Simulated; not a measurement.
AlGa2N3

The calculation's input:

```
crystal:
  lattice:
    - [3.1502837863, 0.0, 0.0]
    - [-1.5751418931, 2.7282257881, 0.0]
    - [0.0, 0.0, 7.7165878214]
  atoms:
    - { symbol: Al, position: [0.0, 0.0, 0.0] }
    - { symbol: "N", position: [0.0, 0.0, 0.25] }
    - { symbol: Ga, position: [0.3333333333, 0.6666666667, 0.3333333333] }
    - { symbol: "N", position: [0.3333333333, 0.6666666667, 0.5833333333] }
    - { symbol: Ga, position: [0.6666666667, 0.3333333333, 0.6666666667] }
    - { symbol: "N", position: [0.6666666667, 0.3333333333, 0.9166666667] }
basis:
  ecutwfc: 500
kpoints:
  mp_grid: { grid: [12, 12, 4] }
hamiltonian:
  xc: r2scan
scf:
  occupations: { method: gaussian, width: 0.02 }
output:
  forces: true
  stress: true
  eigenvalues: true
  populations: true
  write_density: true
  write_potential: true
  elf: true
  volumetric_format: npy
relax:
  adjacent_minimum: "off"
  f_tol: 0.01
  max_steps: 45
  cell: { stress_tol: 0.05 }
```

Command:

```sh
dft run input.yaml --threads 2 --pin off --max-ram 5120MiB --backend cpu --events-out ev --progress --plain --runs-dir out
```

Below, planes, directions and counts refer to the conventional cell (a = 3.15 Å, b = 3.15 Å, c = 7.72 Å, α = 90.00°, β = 90.00°, γ = 120.00°).

The fields are those of the relaxed geometry.

Space group P3m1; a cell that goes back to a database of computed crystals (as listed there, or changed since), not necessarily the ambient phase.

Theory: DFT r2SCAN, scalar-relativistic, plane waves, PAW.

The density is the valence pseudo-density of a PAW calculation; it isn't the true density close to the nuclei.

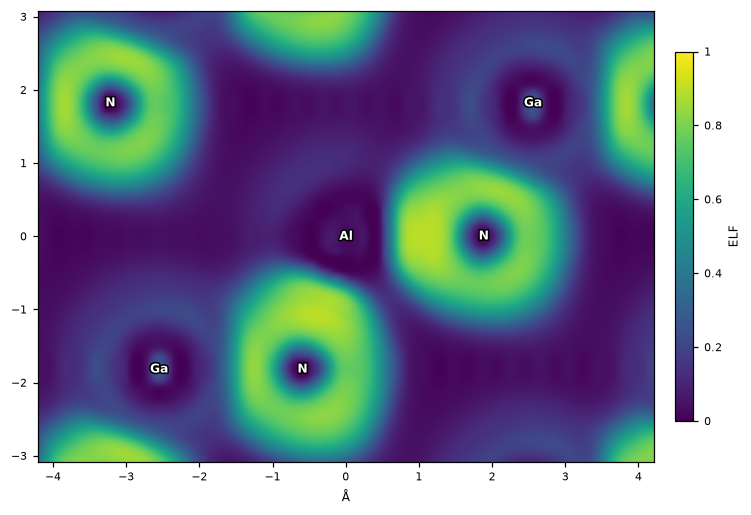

Figure 1. Electron localisation function on the (110) plane of the conventional cell.

Question: What does the map show?

Answer:
- The section cuts through Al, N and Ga sites.
- Al–N (1.88 Å): the ELF peaks at about 0.90 between the atoms; a shared but strongly polarised pair.
- Ga–N (1.94 Å): the ELF peaks at about 0.85 in the valence shell of N, 0.7 Å from its nucleus, and is about 0.50 at the midpoint.

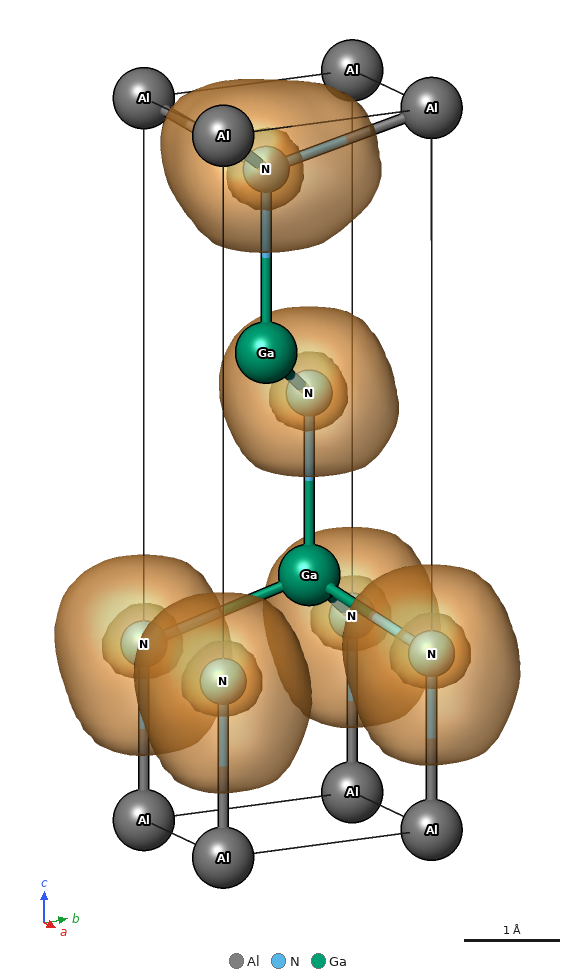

Figure 2. Isosurface of the electron localisation function at 0.65 (orange), seen slightly off an axis. Core shells and regions of very low density are left out. Sticks mark near contacts.

Question: Identify the bonds, lone pairs and shells in this picture.

Answer: At this value the surface marks out two regions on N in which the atom's valence shell and bonds are merged and one region wrapped around N (its valence shell), counted in one cell of 6 atoms. Any copies at cell faces, edges or corners count once.

Question: Does the calculation give a band gap?

Answer: It is gapped, with a Kohn–Sham gap of 2.8 eV on the k-point mesh, an upper bound to the gap of this method.

Cost: the r2SCAN cell relaxation behind this (6 atoms in its input) took 38 s (wall time) on 2 threads of Intel Xeon Gold 6455B (Sapphire Rapids), with a peak memory of 0.64 GiB. The host was shared, so the time is rough. The program was a development build.
